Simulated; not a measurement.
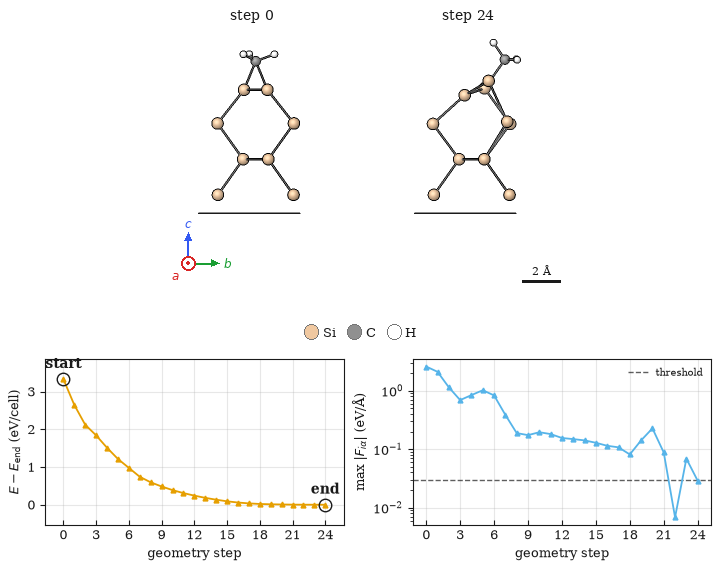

First and last geometry of a constrained relaxation of a slab of composition Si₁₆H₃C (cut from the Fd-3m phase), with the history of the run. Style: ball-and-stick. Shown: the cell of the calculation, outlined in the plane, without the vacuum (origin shifted), along the a axis.

Case: CH3 put at a bridge Si-Si site. The slab is the (1 1 0) face of Si with CH3 on it. 8 atoms are held fixed.

These are results of an electronic-structure code, DFT PBE+D3(BJ), scalar-relativistic, plane waves, PAW, not measurements. (plane-wave cutoff 420 eV; k-point mesh 4 × 6 × 1; occupations gaussian; smearing width 0.05 eV; collinear spin; dipole correction; atoms relaxed in a fixed cell; force threshold 0.03 eV/Å; at most 70 steps)

Q: Did the run converge, and what did it change?

A: It converged. The energy falls by 3.331 eV per cell of the calculation in 24 geometry steps. The largest force component left free by the constraints goes from 2.6 to 0.029 eV/Å. The forces were under the threshold at step 22 (counted from 0), but the run went on from there. An H atom moves most: 2.90 Å within the plane. Largest moves by element: H 2.90 Å, C 2.03 Å, Si 0.56 Å. The lattice vectors keep their values. Some distances before and after: H–Si 1.921 → 3.802 Å, C–Si 1.920 → 3.539 Å, Si–Si 2.303 → 2.411 Å, Si–Si 2.303 → 2.359 Å. Among the angles between lasting bonds that change: Si–Si–C 146.4° → 109.1°, Si–C–H 146.2° → 110.9°, Si–Si–Si 109.9° → 86.0°. The run may lie on a higher electronic state than the lowest, so the end point isn't shown to be the ground-state structure.

Limits of the set-up: the periodic images lie only 5.4 Å apart, so the values are limited by the cell's size.

Time and hardware: a run of the PBE+D3(BJ) relaxation behind this (20 atoms in its input) took 37 min of wall time on 4 threads of Arm Neoverse V2, with a peak memory of 3.9 GiB. The command was `dft run input.yaml --threads 4 --pin off --max-ram 10240MiB --backend cpu --events-out ev --progress --plain --runs-dir out`. The host was shared with other jobs. The program was a development build.
